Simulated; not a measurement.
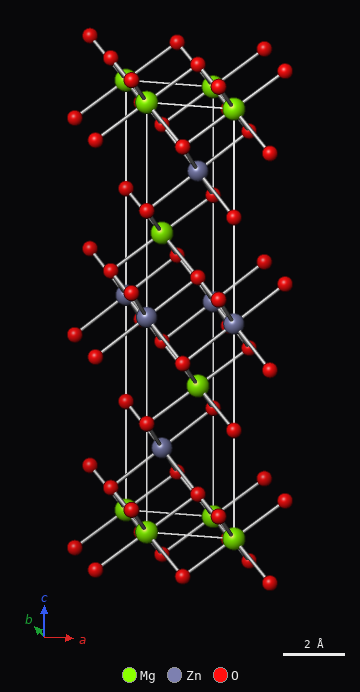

The starting point is crystalline MgZnO$_{2}$ (built on the database structure type) at its r2SCAN-relaxed geometry. A ball-and-stick model of the conventional cell (3 times the calculation's cell), seen slightly off an axis. Lengths and directions refer to the drawn axes.

Level of theory: DFT, PBE, plane waves, PAW. Settings: plane-wave cutoff 420 eV; k-point mesh 10 × 10 × 10; occupations fermi dirac; smearing width 0.02 eV; no spin polarisation.

Now this is done to it. All lengths are scaled by −4.7 % (volume −13.5 %). The atoms were relaxed with r2SCAN under that strain, and this is a single point on that geometry.

> Predict the response.

It costs 181 meV per atom. Pressure: 6.8 GPa before, 43.0 GPa after. The principal stresses (compression positive) are 42.6 GPa along c and 43.2 GPa across it. The largest forces, 0.14 eV/Å, act on 2 O atoms of the calculation's cell. Some distances before and after: Mg–O 2.099 → 1.995 Å, O–Zn 2.137 → 2.042 Å. The space group stays R-3m (No. 166).

Drawn alike, the variant:

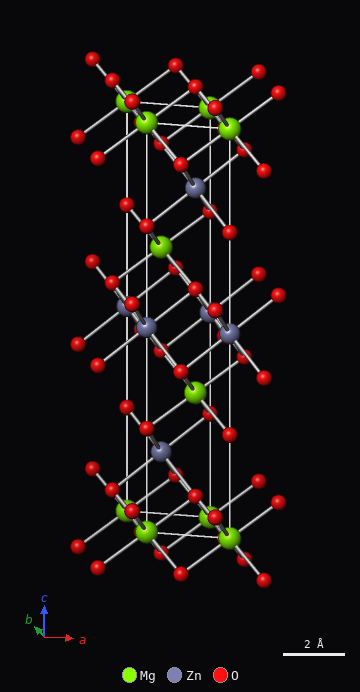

Of two timed runs behind this (PBE single point; inputs of 4 atoms), the shorter needed 4.5 s of wall time and the longer 5 s, on 4 threads of Intel Xeon at 2.5 GHz (Skylake/Cascade Lake). Launch command: `dft run input.yaml --threads 4 --pin off --max-ram 4608MiB --backend cpu --events-out ev --progress --plain --runs-dir out`. The hosts were shared, and the program was a development build.
